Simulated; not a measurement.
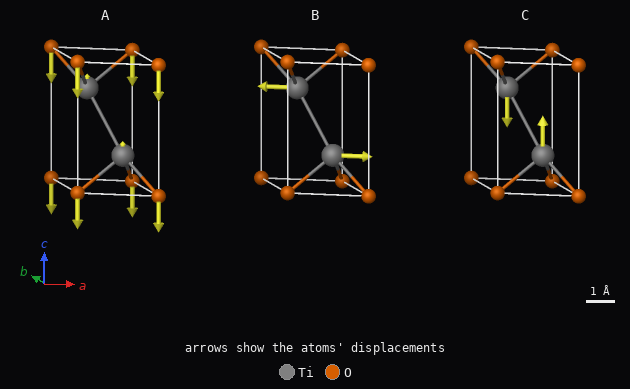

Modes of a crystal of Ti₂O, space group P-3m1 (No. 164), at the zone centre (one member of each degenerate set). The yellow arrows give the relative displacements of the atoms. A ball-and-stick model of the cell of the calculation, seen slightly off an axis.

Method: DFT PBE, scalar-relativistic, plane waves, PAW.

The frequencies depend somewhat on the k-mesh and the smearing.

> Give the symmetry species and the selection rules of each.

A is A₂u, infrared-active by symmetry (473 cm⁻¹). B is E_g, Raman-active by symmetry (151 cm⁻¹). C is A₁g, Raman-active by symmetry (292 cm⁻¹). The crystal has a centre of inversion, so no mode is both. In a metal the free carriers screen the infrared response.

Cost: a run of the PBE phonon calculation behind this took 11 min of wall time on one thread of AMD EPYC 7R43 (Zen 3), with a peak memory of 2 GiB. The host was shared, so the time is rough. The program was a development build.
